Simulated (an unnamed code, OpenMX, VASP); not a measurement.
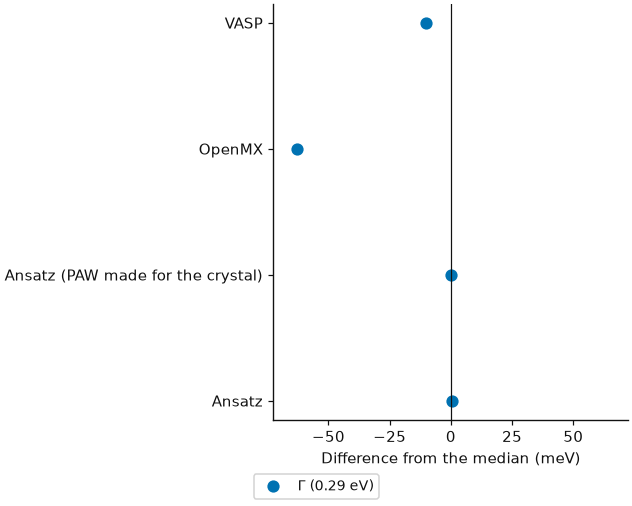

Lowest conduction level at Γ, counted from the valence-band top at Γ, for Bi$_{2}$Te$_{3}$, space group R-3m, 5 atoms in the primitive cell; a = 4.386 Å, c = 30.497 Å (hexagonal axes). Four runs by three programs used PBE (no spin polarisation, no spin-orbit coupling) on the same cell and 7×7×7 k mesh. The plot shows each result less the median of the plane-wave and all-electron runs, which the legend gives.

How well do the programs agree?

Answer. The plane-wave and all-electron programs (unnamed code, the unnamed code (PAW made for the crystal) and VASP) agree within 11 meV at this point; their potentials differ as well, also in the shells treated as valence. OpenMX departs by −63 meV (at Γ).

| program | kind | valence electrons | Γ (eV) |
| --- | --- | --- | --- |
| unnamed code | plane waves | 78 | 0.291 |
| unnamed code (PAW made for the crystal) | all-electron | – | 0.290 |
| OpenMX | local basis | 78 | 0.227 |
| VASP | plane waves | 48 | 0.280 |

Settings. Unnamed-code PAW, 420 eV cutoff, Fermi-Dirac smearing of 0.05 eV (unnamed code). PAW data sets made for the crystal, fixed occupations (unnamed code). OpenMX 2013 PBE set, Bi8.0-s3p2d2f1, Te7.0-s3p2d2f1, grid cutoff 500 Ry, Fermi-Dirac smearing of 0.05 eV (OpenMX 3.8.5). VASP PAW PBE potentials, release 64 (Bi_d, Te), 520 eV cutoff, Fermi-Dirac smearing of 0.05 eV (VASP).

Spin-orbit coupling is left out, which matters for Bi and Te and can close so small a gap. With spin-orbit coupling the bands at Γ invert, which makes this a topological insulator. OpenMX: the basis of atomic orbitals isn't converged, which shifts gaps and empty levels.

Cost (inputs of 5 atoms): PBE single point in the unnamed code, 12 s on 2 threads. Each time covers all that its run computed. The hosts were shared with other jobs. The unnamed code was a development build.
